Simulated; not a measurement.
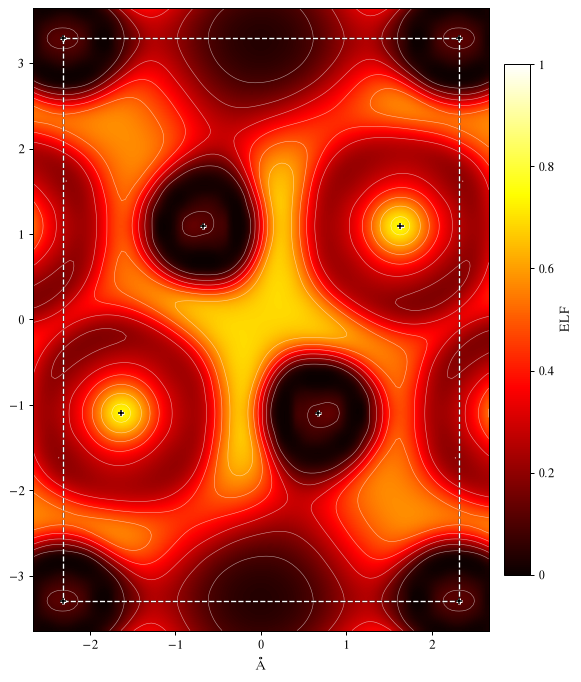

The electron localisation function on a plane through atoms (crosses mark nuclei in the plane).

Computed with DFT PBEsol, scalar-relativistic, plane waves, PAW.

Candidates:
A. Al3Ni2, a = 3.80 Å, b = 3.80 Å, c = 4.63 Å, α = 90.00°, β = 90.00°, γ = 120.00°. Space group P-3m1; a cell that goes back to a database of computed crystals (as listed there, or changed since), not necessarily the ambient phase; computed pressure about 30 GPa in this cell; computed without spin polarisation.
B. Ta, a = 3.28 Å, b = 3.28 Å, c = 3.28 Å, α = 90.00°, β = 90.00°, γ = 90.00°. Space group Im-3m; computed without spin polarisation.

Which candidate gave the map?

Answer. Candidate A: Al3Ni2 on the (110) plane of the conventional cell, which holds Al and Ni. Al–Ni (2.30 Å): the ELF is about 0.40 at the midpoint. Al–Al (2.57 Å): the ELF peaks at about 0.70 between the atoms.

Run times: of two timed runs behind this, the shorter needed 3.3 s of wall time and the longer 50 s, on 1 to 2 threads of Arm Neoverse V2 or Intel Xeon 6975P-C (Granite Rapids). Of these: PBEsol cell relaxation, 3.3 s on 2 threads. The hosts were shared, so the times are rough. The program was a development build.
